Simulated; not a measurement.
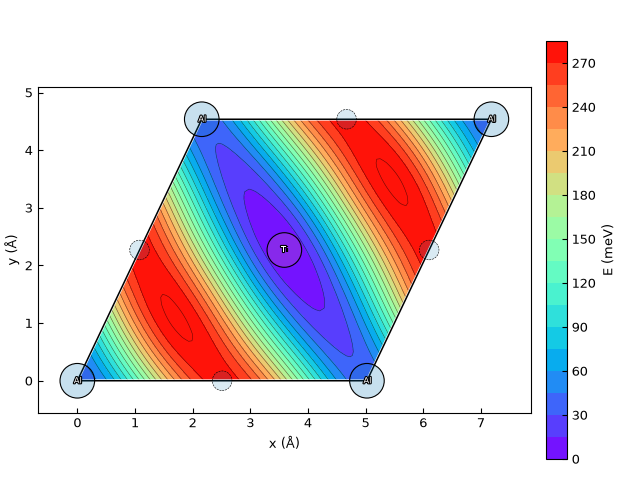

H on a TiAl₃(110) slab cut from the I4/mmm phase, its upper half relaxed before the scan (8 atoms of substrate and one adsorbate in a 1 × 1 cell). H is moved over the surface cell at a fixed height above a rigid substrate; the origin of the map has the adsorbate above Al8; the height is held at 3.10 Å. Places are given modulo a cell vector. The map is drawn in real space over the plane of the surface. The scan uses a 6 × 6 grid; 13 points were computed and 23 follow by symmetry. Energies are in meV, from the lowest grid point. The runs have no spin polarisation, so an open-shell adsorbate far from the surface lies too high. With one adsorbate in each 1 × 1 cell, its nearest image is 5.0 Å away, so neighbouring adsorbates interact. At a fixed height the lowest place need not be the adsorption site. Theory: DFT PBE+D3(BJ), scalar-relativistic, plane waves, PAW. Settings: cutoff 420 eV, k-mesh 6×6×1, gaussian smearing 0.1 eV, no spin polarisation.

The picture shows filled contours, labelled circles for the atoms of the top layer and small ones for the second layer, the outline of one cell of the plane. Between grid points the surface is interpolated.

The lowest grid point is at the top site over a surface Ti atom, (3/6, 3/6) of the cell vectors. No other kind of well shows on this grid. The highest grid point, (1/6, 2/6) of the cell vectors [nearest 1 Ti at 3.84 Å and 1 Al at 3.78 Å], lies 284 meV above the lowest. On the interpolated surface the easiest way out of the lowest well to its copy in the next cell or period passes a barrier of about 33 meV. At the lowest point the adsorbate has 1 Ti at 3.16 Å as nearest neighbours, at the highest 1 Ti at 3.84 Å and 1 Al at 3.78 Å.

The scan is repeated with another setting: the height is held at 2.20 Å; all else is set up alike.

What does this change do to the map?

Answer. The lowest place stays at the top site over a surface Ti atom, (3/6, 3/6) of the cell vectors. The span from the lowest to the highest grid point grows from 284 to 917 meV. The easiest pass out of the lowest well goes from about 33 to about 81 meV on the interpolated surfaces. In the new map: at the lowest point the adsorbate has 1 Ti at 2.26 Å as nearest neighbours, at the highest 1 Ti at 3.13 Å and 1 Al at 3.09 Å.

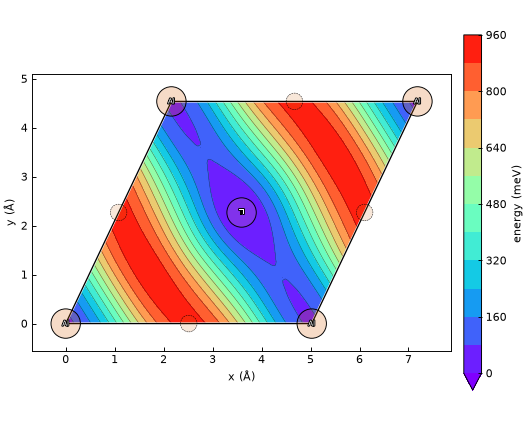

The map after the change, on a colour scale of its own. In the figure: filled contours, labelled circles for the atoms of the top layer and small ones for the second layer, the outline of one cell of the plane. Between grid points the surface is interpolated.

PAW datasets: the set soft_1.

Of two timed runs behind this (inputs of 9 atoms), the shorter took 6.6 min of wall time and the longer 6.8 min, on one thread of Arm Neoverse V1 or Arm Neoverse V2. Launch command: `dft run input.yaml --threads 1 --pin off --max-ram 3072MiB --backend cpu --events-out ev --progress --plain --runs-dir out`. The hosts were shared, and the program was a development build.
